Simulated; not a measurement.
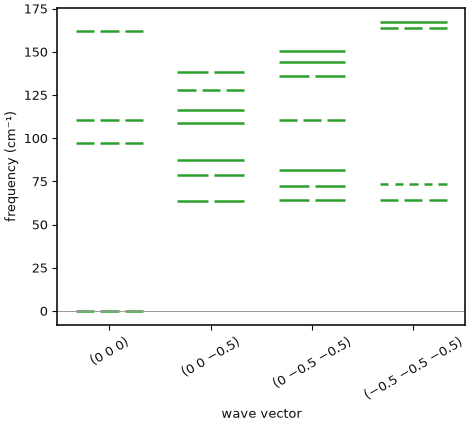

Plotted: phonon frequencies at several wave vectors (in fractions of the reciprocal vectors of the given cell) for Ag₃Au, space group Pm-3m (No. 221). Imaginary frequencies are drawn as negative.

Starting cell:
```xyz
4
Lattice="4.1197 0.0000 0.0000 0.0000 4.1197 0.0000 0.0000 0.0000 4.1197" Properties=species:S:1:pos:R:3 pbc="T T T"
Ag    2.0598    0.0000    2.0598
Ag    0.0000    2.0598    2.0598
Ag    2.0598    2.0598    0.0000
Au    0.0000    0.0000    0.0000
```

How it was computed, with an electronic-structure code: harmonic phonon frequencies at the irreducible points of a q mesh with atoms at rest in the given cell, q in fractions of the reciprocal cell vectors, no long-range term at q = 0, imaginary frequencies are negative, the first points where there are many; plane waves with PAW datasets. Level: PBE, no spin polarisation.

wave cutoff 420 eV; k mesh 10×10×10; occupations Fermi–Dirac; smearing width 0.15 eV; volume relative to the relaxed cell 0.98; phonon method linear response; q mesh 2×2×2.

**What do the frequencies say about stability?**

No frequency is imaginary, so the structure is stable to these displacements at the wave vectors computed.

**What is the highest frequency?**

The highest mode among the wave vectors computed lies at 167.3 cm⁻¹, at (−0.5 −0.5 −0.5).

Keep in mind: metal sensitive to the k mesh.

The computed values:

```csv
at,frequency (cm⁻¹)
(0 0 0),0.0
(0 0 0),0.0
(0 0 0),0.0
(0 0 0),97.4
(0 0 0),97.4
(0 0 0),97.4
(0 0 0),110.6
(0 0 0),110.6
(0 0 0),110.6
(0 0 0),162.2
(0 0 0),162.2
(0 0 0),162.2
(0 0 -0.5),63.6
(0 0 -0.5),63.6
(0 0 -0.5),78.5
(0 0 -0.5),78.5
(0 0 -0.5),87.3
(0 0 -0.5),108.8
(0 0 -0.5),116.6
(0 0 -0.5),128.2
(0 0 -0.5),128.4
(0 0 -0.5),128.4
(0 0 -0.5),138.5
(0 0 -0.5),138.5
(0 -0.5 -0.5),64.0
(0 -0.5 -0.5),64.0
(0 -0.5 -0.5),72.5
(0 -0.5 -0.5),73.9
(0 -0.5 -0.5),81.4
(0 -0.5 -0.5),110.7
(0 -0.5 -0.5),112.6
(0 -0.5 -0.5),112.6
(0 -0.5 -0.5),135.9
(0 -0.5 -0.5),135.9
(0 -0.5 -0.5),144.4
(0 -0.5 -0.5),150.4
(-0.5 -0.5 -0.5),64.4
(-0.5 -0.5 -0.5),64.4
(-0.5 -0.5 -0.5),64.4
(-0.5 -0.5 -0.5),73.6
(-0.5 -0.5 -0.5),73.6
(-0.5 -0.5 -0.5),74.2
(-0.5 -0.5 -0.5),74.2
(-0.5 -0.5 -0.5),74.2
(-0.5 -0.5 -0.5),164.1
(-0.5 -0.5 -0.5),164.1
(-0.5 -0.5 -0.5),164.1
(-0.5 -0.5 -0.5),167.3
```

Run time: the PBE phonon run behind this took 11 min of wall time on 2 threads of AMD EPYC 7R43 (Zen 3), with a peak memory of 1.8 GiB. Command: `dft run input.yaml --threads 2 --pin off --max-ram 6144MiB --backend cpu --events-out ev --progress --plain --runs-dir out`. The host was shared, so the time is rough. The program was a development build.
